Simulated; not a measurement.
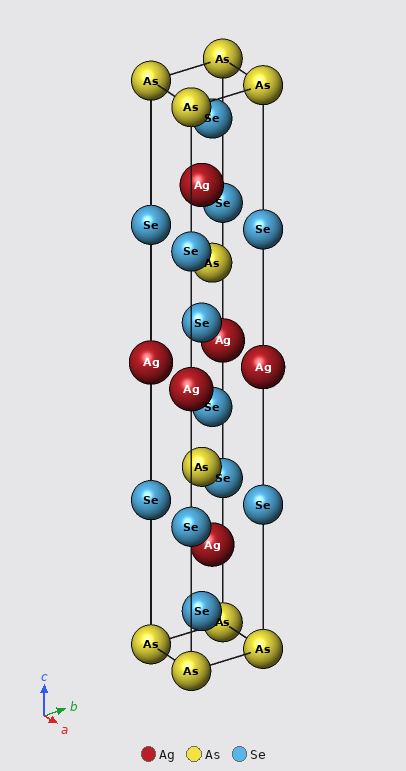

An orthographic spheres-only view of the structure, slightly off an axis. The conventional unit cell is outlined; an atom on or near a face, edge or corner is repeated at each equivalent position.

Lattice parameters: a = 4.01 Å, b = 4.01 Å, c = 20.58 Å, α = 90.00°, β = 90.00°, γ = 120.00°.

Question: What is the formula unit?

Answer: AgAsSe2. The cell holds 3 Ag, 3 As, 6 Se, counting shared atoms by their share.

Question: To which lattice type does it belong?

Answer: Rhombohedral (trigonal R) lattice; the crystal system is trigonal.

Question: Give the space group.

Answer: R-3m (No. 166), with Ag on 3b, As on 3a and Se on 6c.

Question: To which structure type does it belong?

Answer: Α-NaFeO₂ type.

The model was built from a structure as deposited in the Crystallography Open Database. The cell was then strained or its atoms displaced on purpose. It was run through an electronic-structure code as a DFT input.

At this level of theory the cell isn't at rest (stretched, at -8 GPa), so its distances can differ from those at equilibrium, the more so the softer the solid.

Run time: the PBEsol single point behind this (4 atoms in its input) took 39 s on one thread (processor not recorded). The program was a development build.
